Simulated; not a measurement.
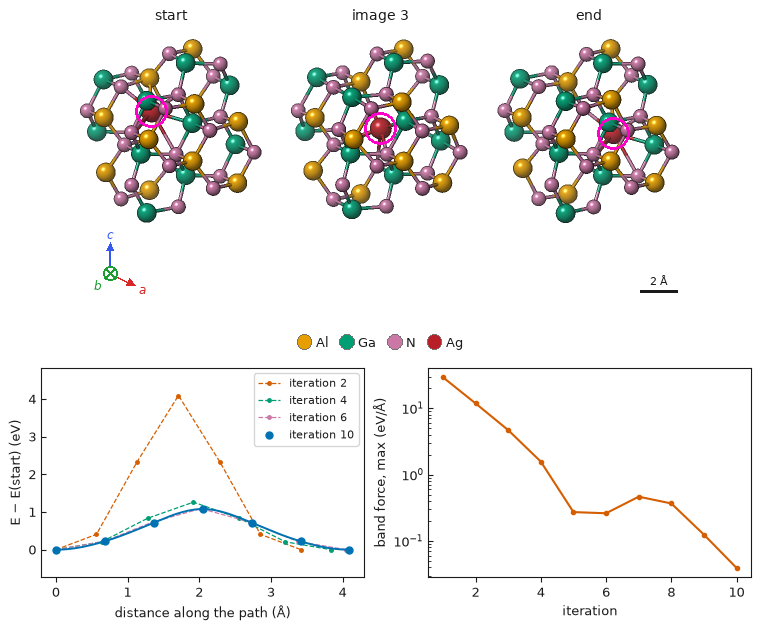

NEB run on a defect cell of composition Al₄Ga₄AgN₈ (cell charge +1) (17 atoms in the cell). Images are numbered from 0 (start) to 6 (end). The plot follows the band through its iterations. The picture is a ball-and-stick view of the atoms within 5.2 Å of the middle of the path, seen along the b axis. The moving atom is ringed, with any periodic copies. Bonds to atoms that aren't drawn are left out.

Theory: DFT PBE, scalar-relativistic, plane waves, PAW. Run with plane-wave cutoff 420 eV; k-point mesh 2 × 2 × 2; Gaussian smearing 0.02 eV; 5 movable images; climbing image.

### How did the profile develop, and is the result final?

The run is converged, with reservations. The band converged in 10 iterations. The largest component of the band force went from 29 to 0.039 eV/Å. The climbing image converged on the top of the path. Its curvatures weren't checked. The first iteration put the highest image at 12.39 eV. The two ends have the same energy, and the highest point, image 3, lies 1.08 eV above the start.

Limits of the set-up: the periodic images lie only 6.0 Å apart, so the values are limited by the cell's size; the cell is charged, on a uniform background, and energies carry no finite-size correction.

The run took 2.5 min on 4 threads of Arm Neoverse V1, with other jobs on the host, peak memory 1.1 GiB.
